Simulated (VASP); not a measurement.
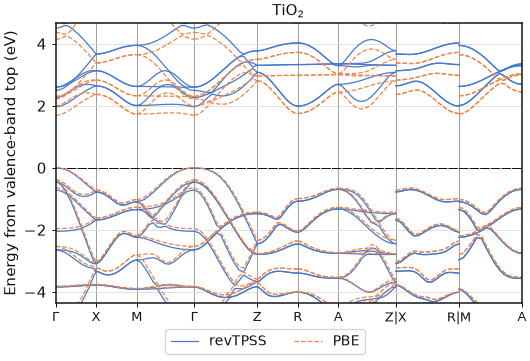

Band structures of rutile TiO₂, space group P4_2/mnm (No. 136), 6 atoms in the cell (a = 4.600 Å, c = 2.959 Å (tetragonal axes)), by two methods on the same cell. Each is counted from its own valence-band top.

### How do the methods compare?

revTPSS gives a gap of 1.97 eV along the path and PBE gives a gap of 1.70 eV along the path. Over the top 3 filled bands the two differ by 0.06 eV on average.

Settings. revTPSS: VASP PAW PBE potentials, release 64 (Ti_sv, O), no spin polarisation, no spin-orbit coupling, 6×6×9 k mesh, 520 eV cutoff, Fermi-Dirac smearing of 0.05 eV (VASP). PBE: VASP PAW PBE potentials, release 64 (Ti, O), no spin polarisation, no spin-orbit coupling, 6×6×9 k mesh, 500 eV cutoff, Fermi-Dirac smearing of 0.05 eV (VASP).

The cell is at 4 GPa in revTPSS and 7 GPa in PBE. LDA, GGA and most meta-GGA functionals understate gaps. The cell is a database's computed one. revTPSS: the PAW data sets were made with another functional.

Wall time of the runs with 6 atoms in the input: PBE band structure, 3.2 min on one MPI rank of Intel Xeon Platinum 8488C (Sapphire Rapids); revTPSS band structure, 10 min on one MPI rank of AMD EPYC 9R45 (Zen 5). Each time covers all that its run computed. The hosts were shared with other jobs, which can slow a run.
